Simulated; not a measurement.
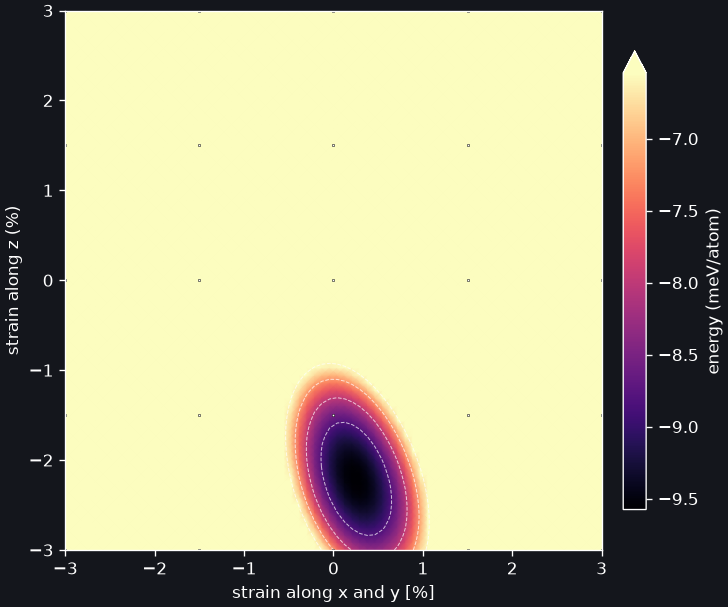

Mo (P6/mmm, No. 191; 1 atom in the cell). 
- The cell is strained homogeneously, by one strain along x and y and another along z, with fractional coordinates fixed (x along [1 0 0], z along [0 0 1] of the conventional cell).
- Coordinates scanned: (1) strain along x and y; (2) strain along z.
- The scan uses a 5 × 5 grid.
- Points are written as (first, second).
- Energies: meV/atom, counted from the unstrained cell.
- The reference cell is the one listed in the database, not relaxed at this level.
- These are results of an electronic-structure code, DFT PBEsol, scalar-relativistic, plane waves, PAW, not measurements. Settings: cutoff 420 eV, k-mesh 18×18×18, gaussian smearing 0.15 eV, no spin polarisation.

In the figure: a smooth colour map with a few white contour lines, dots at the grid points, one colour for all values above the top of the scale. Between grid points the surface is interpolated.

Estimate the clamped-ion elastic constants that this map fixes.

With the cell volume of 16.6 Å³, the curvatures of the interpolated surface at its minimum give C₁₁ + C₂₂ + 2C₁₂ ≈ 1100 GPa, C₃₃ ≈ 440 GPa and C₁₃ + C₂₃ ≈ 260 GPa (clamped ions, Cartesian axes of the cell). A stretch of 1 % along z with free sides (kept equal in x and y) would change the in-plane lengths by about −0.24 %.
